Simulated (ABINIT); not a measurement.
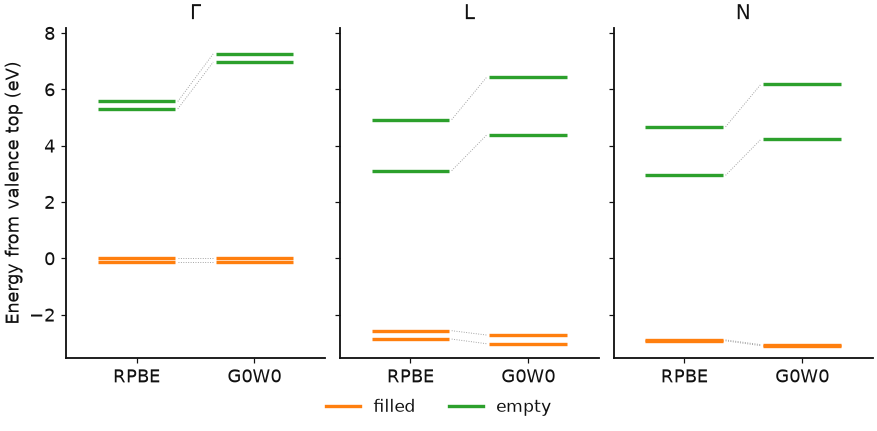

Levels at Γ, L and N in RPBE and in G0W0, each set counted from its own valence top. Only the states that were corrected are drawn, so degenerate partners can be missing. In reduced coordinates of the cell that was run, L is (−0.5, −0.5, 0) and N is (−0.5, 0, −0.5).

System: BeS, space group P1 (No. 1), 2 atoms in the cell, cell strained at random at fixed volume; a = 3.39 Å, b = 3.46 Å, c = 3.47 Å, α = 58.90°, β = 60.92°, γ = 59.19°. Starting point: RPBE, PseudoDojo NC SR PBE v0.5 stringent, no spin polarisation, no spin-orbit coupling, 4×4×4 k mesh, 1333 eV cutoff, fixed occupations (ABINIT). Many-body step: G0W0 with cutoff of the screening (Ha) 5, bands in the sums 70, wave-function cutoff in the screening (Ha) 29, frequency treatment Godby-Needs plasmon pole and extrapolar completion of the band sums yes.

What does G0W0 do to the gap?

Over the k points that were corrected, the smallest gap goes from 2.94 eV in RPBE (Γ to N) to 4.22 eV in G0W0 (Γ to N), a change of +1.28 eV (+43 %).

What are the quasiparticle weights at the band edges?

The quasiparticle weight (renormalisation factor) lies between 0.79 and 0.82 for the top filled and first empty levels.

Is the correction a rigid shift of the empty levels?

Counted from the valence top, the lowest empty level moves by +1.66 eV at Γ, +1.28 eV at L and +1.28 eV at N; over the 36 points that were corrected the shifts run from +1.28 to +1.66 eV: a spread of 0.38 eV on a mean of 1.48 eV, so one scissor shift describes this level only roughly. The top filled level also moves against the valence top, by −0.18 eV at (−0.25, 0.50, 0.25).

| k point | RPBE direct gap (eV) | G0W0 direct gap (eV) |
| --- | --- | --- |
| Γ | 5.30 | 6.96 |
| L | 5.68 | 7.12 |
| N | 5.85 | 7.29 |

The k mesh is coarse (spacing up to 0.57 Å⁻¹), so the values aren't converged. The k mesh is coarse for a many-body step. The potentials were made for another functional. Bands, cutoffs and mesh are finite, so these values aren't at the basis limit.

The ABINIT run behind this (2 atoms in its input) took 16 min of wall time on one thread of Arm Neoverse V1. Command: `abinit run.abi > log 2>&1`. The host was shared, so the time is rough.
